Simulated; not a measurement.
Al: geometry relaxation

Al (Im-3m, 1 atom in the cell), computed with DFT r2SCAN, scalar-relativistic, plane waves, PAW, no spin polarisation.

The structure derives from a Materials Project entry. Figures and captions count atoms from 1; the log counts them from 0 in places.

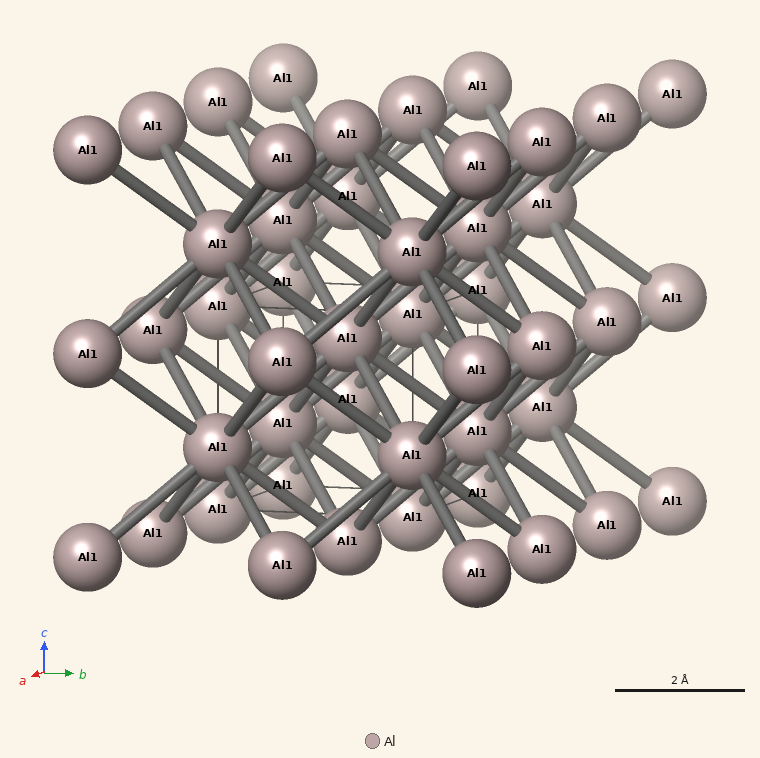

**Figure 1.** The starting structure (ball-and-stick view of the cell 2 times as large as that of the calculation, set on its symmetry axes, repeated 3 × 2 × 2, seen slightly off an axis; atoms are numbered from 1 in the order of the input). Near neighbours in the crystal (not all of them lie inside the picture): Al has 8 Al at 2.76 Å.

The input:
```yaml
crystal:
  lattice:
    - [-1.59121869, 1.59121869, 1.59121869]
    - [1.59121869, -1.59121869, 1.59121869]
    - [1.59121869, 1.59121869, -1.59121869]
  atoms:
    - { symbol: Al, position: [0.0, 0.0, 0.0] }
basis:
  ecutwfc: 500
kpoints:
  mp_grid: { grid: [18, 18, 18] }
hamiltonian:
  xc: r2scan
scf:
  occupations: { method: gaussian, width: 0.1 }
output:
  forces: true
  stress: true
  eigenvalues: true
  write_density: true
  write_potential: true
  elf: true
  volumetric_format: npy
relax:
  adjacent_minimum: "off"
  f_tol: 0.005
  max_steps: 80
  cell: { stress_tol: 0.05 }
```

Launch command:
```bash
dft run input.yaml --threads 1 --pin off --max-ram 2560MiB --backend cpu --events-out ev --progress --plain --runs-dir out
```

Output:
```
Engine: dft, x86_64-unknown-linux-gnu
Pseudopotentials: kind: paw
Pseudopotential: Al, paw, valence charge 3, recommended cutoff 500 eV (meta_gga), Al.paw
Functional definition: r2SCAN
  parameter k0 = 0.174
  parameter k1 = 0.065
  parameter a1 = 4.9479
  exchange = r2scan_x(k0 = k0, k1 = k1, a1 = a1)
  correlation = r2scan_c
Crystal: 1 atoms, lattice volume = 16.116 Å³
Basis set: ecut = 500 eV, 381 PW (Γ), exchange–correlation on 96×96×96 points (64 copies of the dense FFT grid, shifted against one another)
Bands: 6, of which v1, the nominal top of the filled ones, is band 2 counted from 1 (1 counted from 0)
Symmetry: 48 space group operations
Space group: Im-3m (ITA 229), of the structure as read, at distance tolerance 2.5e-5 Å
k-points: 195 of 5832
Non-local potential: Al, projectors of the file, l = 0: 2, l = 1: 2, l = 2: 1
PAW form: soft (Blöchl's): semilocal exchange-correlation on the pseudo side does not see the compensation charge
PAW frozen core: Al, regenerated for the run's functional (the file was generated under x = pbe(κ = 0.804, μ = 0.2195149727645171), c = pbe(β = 0.06672455060314922))
PAW one-centre angular grid: Al, 302 points (default); XC on 160 Gauss nodes
Initial density: superposition of atomic densities (neutral atoms: chi_scale 0, normalization atom), corrected by the library's trained network
Initial wavefunctions: pseudopotential atomic-orbital guess
Functional: x = r2scan, c = r2scan; τ floored in thin density (d = 2e-4 eV/Å³)
SCF iter   1: F=—  HF=-540.292674 eV  |F-HF|=—  |Δ(HF+E_count)|=         —  Δρ=4.04e-3  dr2=2.94e-3  dr2_τ=4.36e-3  ethr=1.77e-3  ⟨swp⟩=4.6  Hψ=10340  notcnv=0
preconditioner: auto → none  [metal: Δε(μ)=0.014 eV  Ē_g=14.345 eV  σ=0.100 eV  W_gap=0.08  n_scr=0 (ndim 8)  ℏωp=16.0 eV  f_vac=0.000  D(μ)=0.46/eV (n_scr^D=0)]
SCF iter   2: F=—  HF=-540.299246 eV  |F-HF|=—  |Δ(HF+E_count)|=   6.57e-3  Δρ=2.79e-3  dr2=1.37e-3  dr2_τ=2.79e-6  ethr=9.79e-5  ⟨swp⟩=3.0  Hψ=3595  notcnv=0  defer=68
SCF iter   3: F=—  HF=-540.299019 eV  |F-HF|=—  |Δ(HF+E_count)|=   2.27e-4  Δρ=1.52e-3  dr2=3.92e-4  dr2_τ=5.47e-7  ethr=4.58e-5  ⟨swp⟩=1.0  Hψ=1092  notcnv=0  defer=68
SCF iter   4: F=—  HF=-540.298966 eV  |F-HF|=—  |Δ(HF+E_count)|=   5.38e-5  Δρ=5.49e-4  dr2=4.98e-5  dr2_τ=3.96e-8  ethr=1.31e-5  ⟨swp⟩=1.0  Hψ=1092  notcnv=0  defer=68
SCF iter   5: F=—  HF=-540.298960 eV  |F-HF|=—  |Δ(HF+E_count)|=   5.18e-6  Δρ=1.15e-4  dr2=2.16e-6  dr2_τ=1.45e-9  ethr=1.66e-6  ⟨swp⟩=1.0  Hψ=1092  notcnv=0  defer=68
SCF iter   6: F=-540.298960 eV  HF=-540.298960 eV  |F-HF|=2.66e-9  |Δ(HF+E_count)|=   1.86e-7  Δρ=1.33e-5  dr2=2.81e-8  dr2_τ=2.06e-11  ethr=3.33e-9  ⟨swp⟩=6.7  Hψ=5480  notcnv=0
SCF 1 converged in 6 iterations: F = -540.298960 eV  dr2 = 2.81e-8
  greatest PAW one-centre occupation: 0.450 electrons in one spin orbital (limit 2), on the Al atom at site 0 (counted from 0), in its partial waves of l = 0
relax step   1: F+E_penalty+E_count = -540.29896018 eV  Δ(F+E_penalty+E_count) = +0.000e0 eV  max|allowed force component| = 0.000e0 eV/Å  Δτ_max = 0.0000 Å  P = +0.469 GPa  Ω = 16.116 Å³  (6 SCF iters, dr2 threshold 1.00e-7 eV, accepted)
Crystal: 1 atoms, lattice volume = 16.212 Å³
Initial density: handed on by an earlier stage of this run
Initial wavefunctions: those handed on with the density
iter 1 solved again at ethr=1.23e-7 eV; its pass at ethr=3.10e-3 eV (dr2=3.70e-6 eV) is discarded
SCF iter   1: F=—  HF=-540.299098 eV  |F-HF|=—  |Δ(HF+E_count)|=         —  Δρ=1.49e-4  dr2=4.06e-6  dr2_τ=2.84e-6  ethr=1.23e-7  ⟨swp⟩=2.5  Hψ=11363  notcnv=0
preconditioner: auto → none  [metal: Δε(μ)=0.037 eV  Ē_g=14.299 eV  σ=0.100 eV  W_gap=0.20  n_scr=0 (ndim 8)  ℏωp=16.0 eV  f_vac=0.000  D(μ)=0.47/eV (n_scr^D=0)]
SCF iter   2: F=—  HF=-540.299093 eV  |F-HF|=—  |Δ(HF+E_count)|=   4.86e-6  Δρ=9.90e-5  dr2=1.81e-6  dr2_τ=9.72e-9  ethr=1.23e-7  ⟨swp⟩=2.0  Hψ=1464  notcnv=0
SCF iter   3: F=—  HF=-540.299092 eV  |F-HF|=—  |Δ(HF+E_count)|=   9.72e-7  Δρ=2.67e-5  dr2=1.21e-7  dr2_τ=1.75e-10  ethr=6.04e-8  ⟨swp⟩=1.0  Hψ=1175  notcnv=0
SCF iter   4: F=-540.299092 eV  HF=-540.299092 eV  |F-HF|=1.29e-9  |Δ(HF+E_count)|=   1.45e-8  Δρ=9.15e-6  dr2=1.37e-8  dr2_τ=1.08e-11  ethr=3.33e-9  ⟨swp⟩=5.5  Hψ=3269  notcnv=0
SCF 2 converged in 4 iterations: F = -540.299092 eV  dr2 = 1.37e-8
relax step   2: F+E_penalty+E_count = -540.29909192 eV  Δ(F+E_penalty+E_count) = -1.317e-4 eV  max|allowed force component| = 0.000e0 eV/Å  Δτ_max = 0.0000 Å  P = -0.018 GPa  Ω = 16.212 Å³  energy of the carried Pulay correction = -2.627e-6 eV  (4 SCF iters, dr2 threshold 1.00e-7 eV, accepted)
Initial wavefunctions: pseudopotential atomic-orbital guess (no wavefunctions were taken with the density)
iter 1 solved again at ethr=8.01e-10 eV; its pass at ethr=3.10e-3 eV (dr2=2.40e-8 eV) is discarded
SCF iter   1: F=—  HF=-540.299095 eV  |F-HF|=—  |Δ(HF+E_count)|=         —  Δρ=9.19e-6  dr2=1.37e-8  dr2_τ=4.56e-11  ethr=8.01e-10  ⟨swp⟩=3.3  Hψ=14191  notcnv=0
preconditioner: auto → none  [metal: Δε(μ)=0.036 eV  Ē_g=14.297 eV  σ=0.100 eV  W_gap=0.20  n_scr=0 (ndim 8)  ℏωp=16.0 eV  f_vac=0.000  D(μ)=0.47/eV (n_scr^D=0)]
SCF iter   2: F=—  HF=-540.299095 eV  |F-HF|=—  |Δ(HF+E_count)|=  9.55e-10  Δρ=4.49e-6  dr2=3.26e-9  dr2_τ=2.39e-12  ethr=4.58e-10  ⟨swp⟩=1.0  Hψ=1170  notcnv=0
SCF iter   3: F=-540.299095 eV  HF=-540.299095 eV  |F-HF|=2.27e-13  |Δ(HF+E_count)|=  3.31e-10  Δρ=3.35e-8  dr2=5.74e-14  dr2_τ=5.27e-15  ethr=1.00e-12  ⟨swp⟩=4.4  Hψ=4735  notcnv=0
SCF 3 converged in 3 iterations: F = -540.299095 eV  dr2 = 5.74e-14
relax step   3: F+E_penalty+E_count = -540.29909451 eV  Δ(F+E_penalty+E_count) = -2.588e-6 eV  max|allowed force component| = 0.000e0 eV/Å  Δτ_max = 0.0000 Å  P = -0.018 GPa  Ω = 16.212 Å³  stress off target by 1.83e-2 GPa  SCF on the basis re-selected at this cell (its energy is not comparable with the rows above)  (3 SCF iters)
```

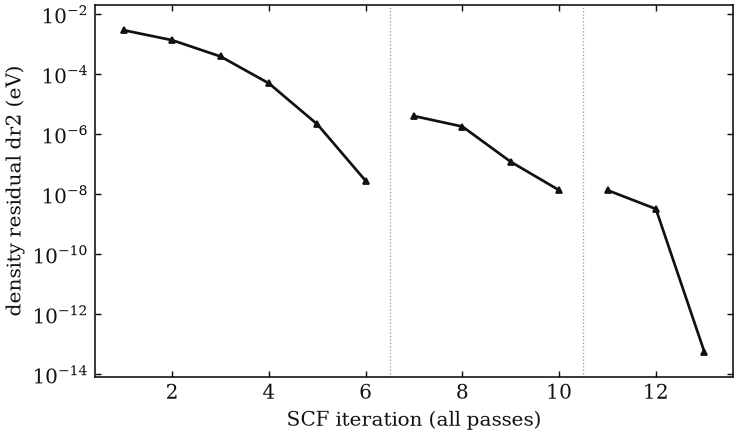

**Figure 2.** Convergence of the self-consistent field: density residual dr2 against the SCF iteration. The dotted lines part the SCF passes of the relaxation: geometry steps, rejected trials and re-solves on a re-selected basis. The passes take 6, 4 and 3 iterations.

```
basis re-selected at this cell: Δ(F+E_penalty+E_count) = -2.588e-6 eV, ΔP = -0.000 GPa vs the last step (what re-selecting the basis moved, of the pressure what is left beyond the Pulay correction that the steps carried, after the strain that the cell walked since its last selection, with what the two solves' SCF thresholds leave and, on support functions, any second-order correction that the steps lacked; it is no measure of the basis error at this ecutwfc). This SCF's stress stands 1.83e-2 GPa from its target on what of the cell is left free (relax.cell.stress_tol is 5.00e-2 GPa) and its largest allowed force component is 0.00e0 eV/Å (relax.f_tol is 5.00e-3 eV/Å): within both
SCF converged after 3 iterations
Free energy (F): -540.299095 eV
Harris-Foulkes:  -540.299095 eV  (|F-HF|=2.27e-13)
Internal energy: -540.296754 eV  (E = F + TS)
E sigma→0 (E₀):  -540.297924 eV
Entropy (-TS):   -0.002341 eV (-2.341 meV/atom)
Fermi energy:    8.201545 eV
--- Per-component energies (eV) ---
  E_band       = 10.255143
  E_kinetic    = 23.162266
  E_local      = 10.601826  (includes V_loc(G=0)·N_el)
  E_nonlocal   = 9.726568
  E_hartree    = 0.082447
  E_xc         = -36.772936
  E_vxc        = -31.251733  (∫ρ·V_xc dr)
  E_paw        = -473.083865  (= ΣΔE_a)
  E_vpaw       = -3.391251  (= ΣTr[D̂ρ^β])
  E_aug_tail   = -0.000001  (compensation charges beyond the density's cutoff)
  E_vtau       = 1.242575  (kinetic-family band-sum trace: ∫τ·v_τ [+ j·A + Jᵃ·Aᵃ] dr)
  E_ewald      = -73.952951
  E_core_change = -0.060108  (= ΣΔE_core)
  E_smearing   = -0.002341  (= −TS)
  E_closure    = -0.000000  (closes the sum)
  Σ components = -540.299095   (vs F -540.299095, Δ=0.00e0)
--- Forces (eV/Å), atoms counted from 1 ---
  atom   1  Al    -0.00000000     0.00000000     0.00000000
  max |Σ_I F_I| component: 1.96e-33 eV/Å
--- Stress (GPa, compression-positive) ---
       -0.018292       0.000000       0.000000
        0.000000      -0.018292       0.000000
       -0.000000       0.000000      -0.018292
  P = ⅓ Tr σ = -0.0183 GPa (-0.183 kbar)
--- Band table (eV; the first three rows and the last of 195) ---
  k-point 0: bands = ["-3.8130", "22.2665", "22.2665", "22.2665", "24.3844", "24.3844"]
  k-point 1: bands = ["-3.7175", "21.1421", "21.6709", "21.8656", "23.8357", "24.6362"]
  k-point 2: bands = ["-3.4314", "18.8861", "20.6965", "20.9817", "22.8472", "23.8208"]
  k-point 194: bands = ["10.2090", "10.2090", "10.2090", "11.1106", "11.1106", "14.8784"]
--- Relaxed structure (2 steps of the walk, 2 accepted, 1 SCFs on fresh bases) ---
  F+E_penalty+E_count = -540.29909451 eV   max|allowed force component| = 0.000e0 eV/Å   (the final SCF, on the basis selected at the relaxed cell)
  cell:  # Å, volume = 16.2116 Å³
    - [-1.5943685755952652, 1.5943685755952652, 1.5943685755952652]
    - [1.5943685755952652, -1.5943685755952652, 1.5943685755952652]
    - [1.5943685755952652, 1.5943685755952652, -1.5943685755952652]
  atoms:
    - { symbol: Al, position: [0.0, 0.0, 0.0] }
```

Trajectory as extended XYZ (Å, eV, eV/Å), 3 frames, from step=1 to step=3:
```
1
Lattice="-1.5912 1.5912 1.5912 1.5912 -1.5912 1.5912 1.5912 1.5912 -1.5912" Properties=species:S:1:pos:R:3:forces:R:3 step=1 energy=-540.29896 pressure_GPa=0.47
Al    0.0000    0.0000    0.0000    0.0000   0.0000   0.0000
1
Lattice="-1.5944 1.5944 1.5944 1.5944 -1.5944 1.5944 1.5944 1.5944 -1.5944" Properties=species:S:1:pos:R:3:forces:R:3 step=2 energy=-540.29909 pressure_GPa=-0.02
Al    0.0000    0.0000    0.0000    0.0000   0.0000   0.0000
1
Lattice="-1.5944 1.5944 1.5944 1.5944 -1.5944 1.5944 1.5944 1.5944 -1.5944" Properties=species:S:1:pos:R:3:forces:R:3 step=3 energy=-540.29909 pressure_GPa=-0.02
Al    0.0000    0.0000    0.0000    0.0000   0.0000   0.0000
```

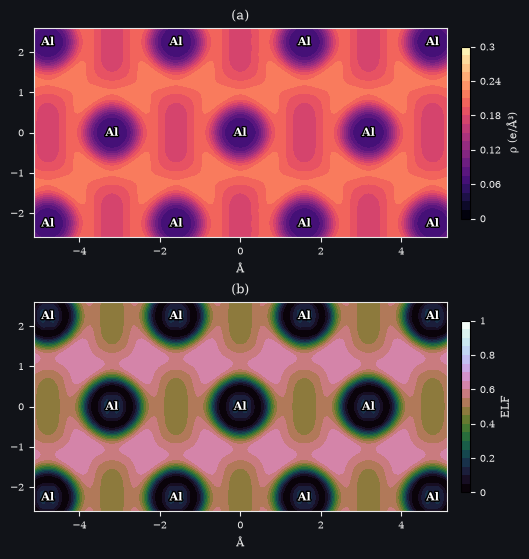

**Figure 3.** (a) valence pseudo-density; (b) ELF on the (011) plane of the conventional cell. Atoms in the plane: Al. Al–Al (2.76 Å): ρ at the midpoint is about 0.21 e/Å³; the ELF peaks at about 0.65 between the atoms. Away from the nuclei the density in this plane falls to 0.17 e/Å³ at its lowest. The fields are those of the smooth PAW valence density.

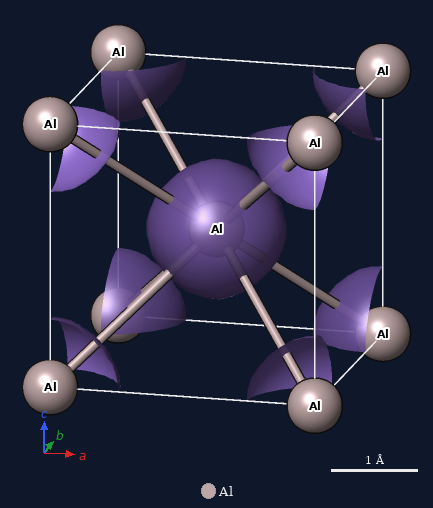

**Figure 4.** Isosurface of the ELF at 0.4 (purple), seen slightly off an axis. Only the valence region is drawn (cores and ρ < 0.01 e/Å³ removed). Sticks mark near contacts. The outline is the cell set on symmetry axes. The ELF exceeds this value in one network that runs through the whole crystal, counted in one cell of 2 atoms.  Values along some short contacts: Al–Al (2.76 Å): the ELF peaks at about 0.65 between the atoms.

Summary:

| quantity | value |
| --- | --- |
| outcome | converged |
| space group (tolerance 0.01 Å) | Im-3m (229) |
| electrons treated | 3 |
| free energy | −540.2991 eV |
| Fermi energy | 8.202 eV |
| gap on the k-point mesh | none (metallic) |
| pressure | −0.02 GPa |
| final volume | 16.21 Å³ |
| largest force (length of the vector) at the end | under 0.001 eV/Å |
| final cell | a = 2.762 Å, b = 2.762 Å, c = 2.762 Å, α = 109.47°, β = 109.47°, γ = 109.47° |
| hardware | 1 thread of Intel Xeon (Sapphire Rapids), 192 GiB of memory available, shared host |
| wall time | 7 s |
| peak memory | 0.39 GiB |
